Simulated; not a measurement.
# Geometry relaxation of CoB15N16 (part 1 of 6)

System: CoB15N16 (defect cell, 32 atoms in the cell).
Method: DFT PBE+D3(BJ), scalar-relativistic, plane waves, PAW, spin-polarised.

The structure derives from a Materials Project entry. It belongs to a series of runs on one base structure; here: Co on a B site (a), charge +0, atoms relaxed at the host's cell. Figures and captions count atoms from 1; the log counts them from 0 in places.

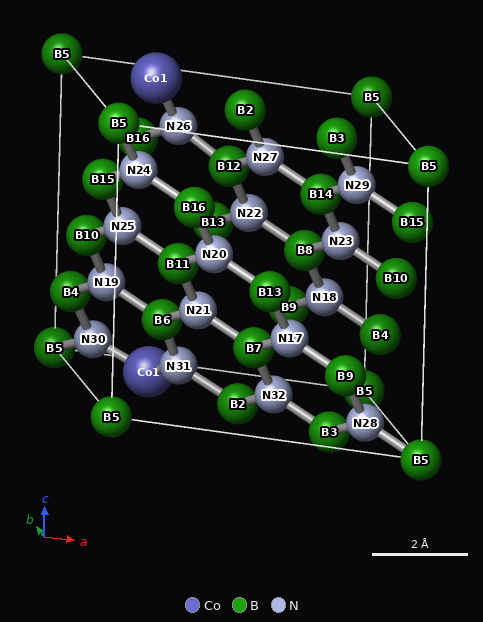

Fig. 1: The starting structure (ball-and-stick view of the cell of the calculation, seen slightly off an axis; atoms are numbered from 1 in the order of the input). An atom can appear more than once, as a periodic image. Near neighbours in the periodic cell (some may lie outside the picture): Co has 3 N at 1.39 to 1.44 Å; B has 3 N at 1.39 to 1.57 Å; N has 3 B at 1.45 Å; N has 2 B at 1.39 to 1.57 Å and 1 Co at 1.39 to 1.44 Å.

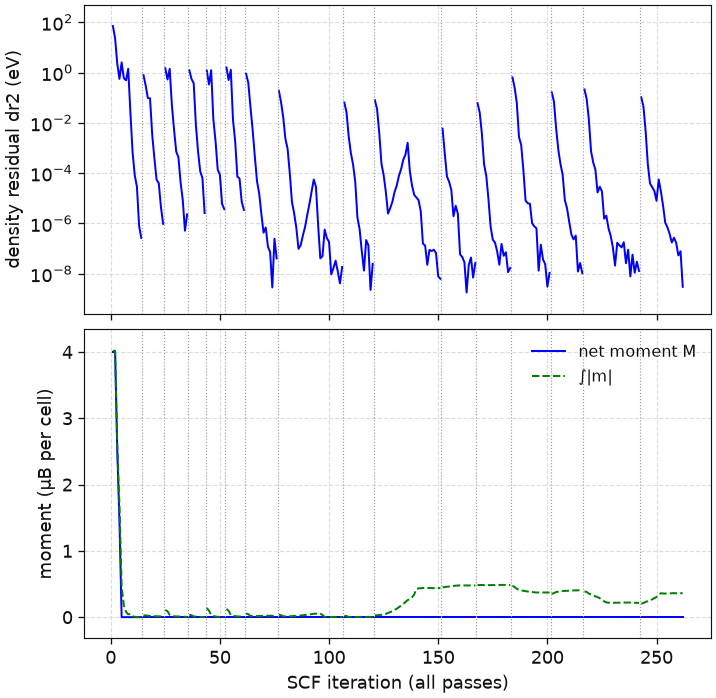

Fig. 2: Convergence of the self-consistent field: density residual dr2 and magnetic moment against the SCF iteration. The dotted lines part the SCF passes of the relaxation: geometry steps, rejected trials and re-solves on a re-selected basis. The 16 passes take 8 to 31 iterations each, 262 in all. The net moment goes from 4.0 to 0.0 μB per cell.

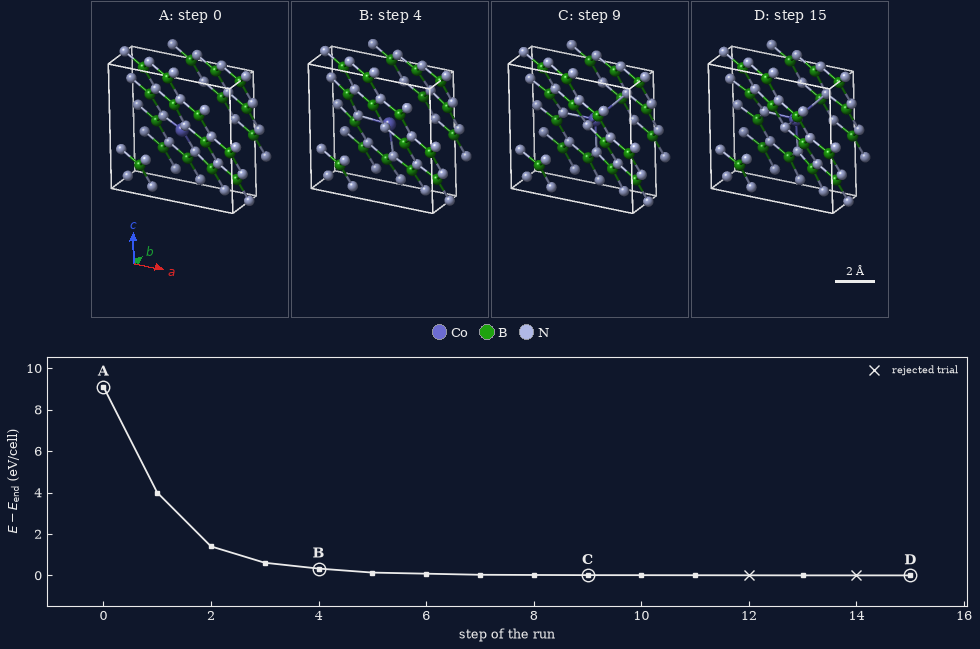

Fig. 3: Frames of the relaxation (ball-and-stick view of the cell of the calculation (origin shifted), with bonded neighbours outside it, seen slightly off an axis) above the curves, on which the letters mark them (the first geometry is step 0 here and step 1 in the log).

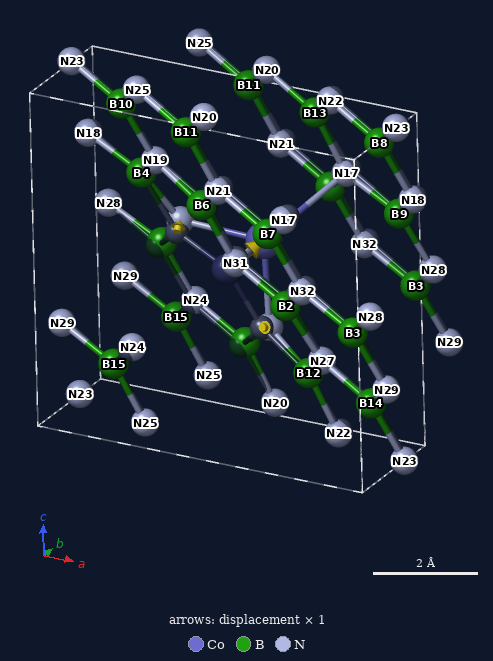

Fig. 4: Start (faint) and end (solid) with the displacements as yellow arrows, at true length (ball-and-stick view of the cell of the calculation (origin shifted), with bonded neighbours outside it, seen slightly off an axis). Over 15 geometry steps the energy falls by 9.107 eV per cell of the calculation. The largest force component goes from 19 to 0.0091 eV/Å. The line search rejected the trial steps at points 12, 14 (counted from 0) and went back. Co1 moves most: 0.91 Å. By element the largest moves are Co 0.91 Å, N 0.27 Å, B 0.12 Å. The lattice vectors keep their values. Among the contacts that change: Co1–N17 3.204 → 2.190 Å, Co1–N30 1.394 → 1.797 Å, Co1–N31 1.411 → 1.776 Å, Co1–N26 1.439 → 1.797 Å. New near contacts form: Co1–N17 (3.20 → 2.19 Å). Among the angles that change: N26–Co1–N30 121.4° → 96.3°, N30–Co1–N31 119.3° → 97.3°, N26–Co1–N31 118.4° → 97.3°. (Atoms are counted from 1 in the order of the input.)

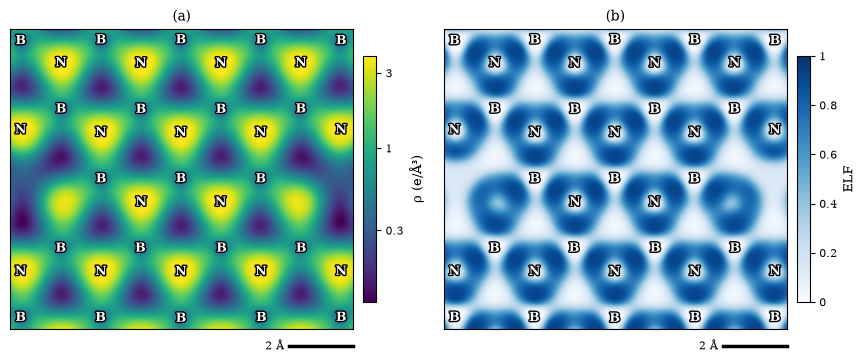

Fig. 5: (a) valence electron density; (b) electron localisation function on the (111) plane of the calculation cell. The section cuts through B and N sites. B–N (1.46 Å): ρ at the midpoint is about 1.8 e/Å³; the ELF peaks at about 0.90 between the atoms, which marks a shared but strongly polarised pair. Away from the nuclei the density in this plane falls to 0.11 e/Å³ at its lowest. The plotted fields are those of the smooth pseudo-waves, so they aren't physical inside the PAW spheres.

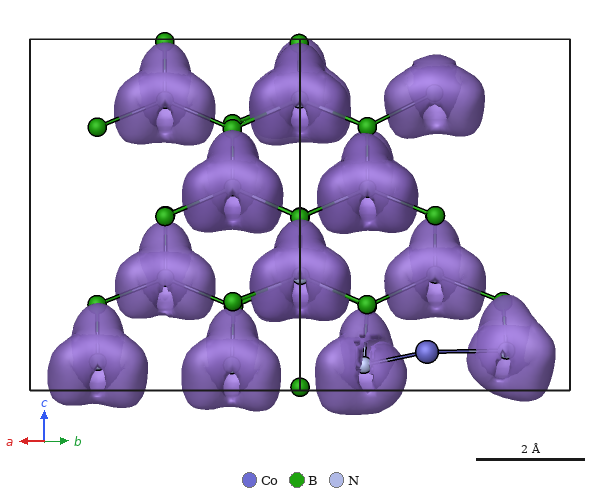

Fig. 6: Isosurface of the ELF at 0.75 (purple), seen along [110]. Core shells and regions of very low density are left out. Sticks mark near contacts. The outline is the calculation cell. Along the contacts the grid gives the following. B–N (1.42 Å): the ELF peaks at about 0.90 between the atoms, which marks a shared but strongly polarised pair. Co–N (1.78 Å): the ELF is about 0.35 at the midpoint.

The input and output of the run follow.

**The input**
```yaml
crystal:
  lattice:
    - [-5.0122276274, 2.8938109699, 3.2948837584]
    - [0.0, -5.7876219398, 3.2948837584]
    - [5.0122276274, 2.8938109699, 3.2948837584]
  atoms:
    - { symbol: Co, position: [0.2586255513, 0.7538889951, 1.0133878314], spin: 3.0 }
    - { symbol: B, position: [0.4996975441, 0.4996975441, 0.9996975441] }
    - { symbol: B, position: [0.7496975441, 0.2496975441, 0.9996975441] }
    - { symbol: B, position: [0.9996975441, 0.7496975441, 0.2496975441] }
    - { symbol: B, position: [0.9996975441, 0.9996975441, 0.9996975441] }
    - { symbol: B, position: [0.2496975441, 0.4996975441, 0.2496975441] }
    - { symbol: B, position: [0.4996975441, 0.2496975441, 0.2496975441] }
    - { symbol: B, position: [0.7496975441, 0.7496975441, 0.4996975441] }
    - { symbol: B, position: [0.7496975441, 0.9996975441, 0.2496975441] }
    - { symbol: B, position: [0.9996975441, 0.4996975441, 0.4996975441] }
    - { symbol: B, position: [0.2496975441, 0.2496975441, 0.4996975441] }
    - { symbol: B, position: [0.4996975441, 0.7496975441, 0.7496975441] }
    - { symbol: B, position: [0.4996975441, 0.9996975441, 0.4996975441] }
    - { symbol: B, position: [0.7496975441, 0.4996975441, 0.7496975441] }
    - { symbol: B, position: [0.9996975441, 0.2496975441, 0.7496975441] }
    - { symbol: B, position: [0.2496975441, 0.9996975441, 0.7496975441] }
    - { symbol: "N", position: [0.5827354559, 0.0827354559, 0.3327354559] }
    - { symbol: "N", position: [0.8327354559, 0.8327354559, 0.3327354559] }
    - { symbol: "N", position: [0.0827354559, 0.5827354559, 0.3327354559] }
    - { symbol: "N", position: [0.3327354559, 0.0827354559, 0.5827354559] }
    - { symbol: "N", position: [0.3327354559, 0.3327354559, 0.3327354559] }
    - { symbol: "N", position: [0.5827354559, 0.8327354559, 0.5827354559] }
    - { symbol: "N", position: [0.8327354559, 0.5827354559, 0.5827354559] }
    - { symbol: "N", position: [0.0827354559, 0.0827354559, 0.8327354559] }
    - { symbol: "N", position: [0.0827354559, 0.3327354559, 0.5827354559] }
    - { symbol: "N", position: [0.3475691324, 0.8262348529, 0.8457898765] }
    - { symbol: "N", position: [0.5827354559, 0.5827354559, 0.8327354559] }
    - { symbol: "N", position: [0.8327354559, 0.0827354559, 0.0827354559] }
    - { symbol: "N", position: [0.8327354559, 0.3327354559, 0.8327354559] }
    - { symbol: "N", position: [0.0906180557, 0.8306497805, 0.081290536] }
    - { symbol: "N", position: [0.3207414507, 0.5783018899, 0.0851197546] }
    - { symbol: "N", position: [0.5827354559, 0.3327354559, 0.0827354559] }
  host:
    lattice:
      - [1.2530569068, 0.7234527425, 3.2948837584]
      - [-1.2530569068, 0.7234527425, 3.2948837584]
      - [0.0, -1.446905485, 3.2948837584]
    atoms:
      - { symbol: B, position: [0.9996975441, 0.9996975441, 0.9996975441] }
      - { symbol: "N", position: [0.3327354559, 0.3327354559, 0.3327354559] }
basis:
  ecutwfc: 420
  xc_grid: 2
kpoints:
  mp_grid: { grid: [2, 2, 2], shift: [0.5, 0.5, 0.5] }
hamiltonian:
  xc: pbe
  dispersion: d3bj
scf:
  occupations: { method: gaussian, width: 0.01 }
output:
  forces: true
  stress: false
  eigenvalues: true
  populations: true
  charged_corrections:
    defect_position: [0.24969754, 0.74969754, 0.99969754]
    epsilon: [[6.5997, 0.0, 0.0], [0.0, 6.5997, 0.0], [0.0, 0.0, 3.0904]]
  write_density: true
  write_potential: true
  elf: true
  volumetric_format: npy
magnetization:
  spin_polarized: true
relax:
  adjacent_minimum: "off"
  f_tol: 0.025
  max_steps: 45
```

Run as:
```bash
dft run input.yaml --threads 4 --pin off --max-ram 10240MiB --backend cpu --events-out ev --progress --plain --runs-dir out
```

**Output**
```
Engine: dft, aarch64-unknown-linux-gnu
Pseudopotentials: kind: paw
Pseudopotential: Co, paw, valence charge 17, recommended cutoff 420 eV (normal), Co.paw
Pseudopotential: B, paw, valence charge 3, recommended cutoff 420 eV (normal), B.paw
Pseudopotential: N, paw, valence charge 5, recommended cutoff 420 eV (normal), N.paw
Functional definition: PBE
  parameter kappa = 0.804
  parameter beta = 0.06672455060314922
  exchange = pbe_x(kappa = kappa, mu = beta*pi^2/3)
  correlation = pbe_c(beta = beta)
Crystal: 32 atoms, lattice volume = 286.743 Å³
Basis set: ecut = 420 eV, 5603 PW (Γ), exchange–correlation on 90×90×90 points (8 copies of the dense FFT grid, shifted against one another)
Bands: 105, of which v1, the nominal top of the filled ones, is band 71 counted from 1 (70 counted from 0)
Symmetry: 1 space group operations
Space group: P1 (ITA 1), of the structure as read, at distance tolerance 6.6e-5 Å
Magnetic group: BNS 1.1 (UNI 1), of the structure as read, at distance tolerance 6.6e-5 Å
k-points: 4 of 8 (time reversal used)
Non-local potential: Co, projectors of the file, l = 0: 3, l = 1: 2, l = 2: 3, l = 3: 1
Non-local potential: B, projectors of the file, l = 0: 2, l = 1: 2, l = 2: 1
Non-local potential: N, projectors of the file, l = 0: 2, l = 1: 2, l = 2: 1
PAW form: soft (Blöchl's): semilocal exchange-correlation on the pseudo side does not see the compensation charge
PAW one-centre angular grid: Co, 590 points (default); XC on 64 Gauss nodes
PAW one-centre angular grid: B, 110 points (default); XC on 64 Gauss nodes
PAW one-centre angular grid: N, 110 points (default); XC on 64 Gauss nodes
Initial density: superposition of atomic densities (chi_scale 0.1, normalization cell, long waves kept (reshape's long-wave potential 0.28 eV rms))
Starting moments: Σ|m| = 3 μB on 1 of 32 sites
Initial wavefunctions: pseudopotential atomic-orbital guess
Functional: x = pbe(κ = 0.804, μ = 0.2195149727645171), c = pbe(β = 0.06672455060314922)
```

The PBE+D3(BJ) relaxation behind this (32 atoms in its input) needed 5.7 min of wall time on 4 threads of Arm Neoverse V2, with a peak memory of 0.97 GiB. The machine was shared with other jobs. The program was a development build.
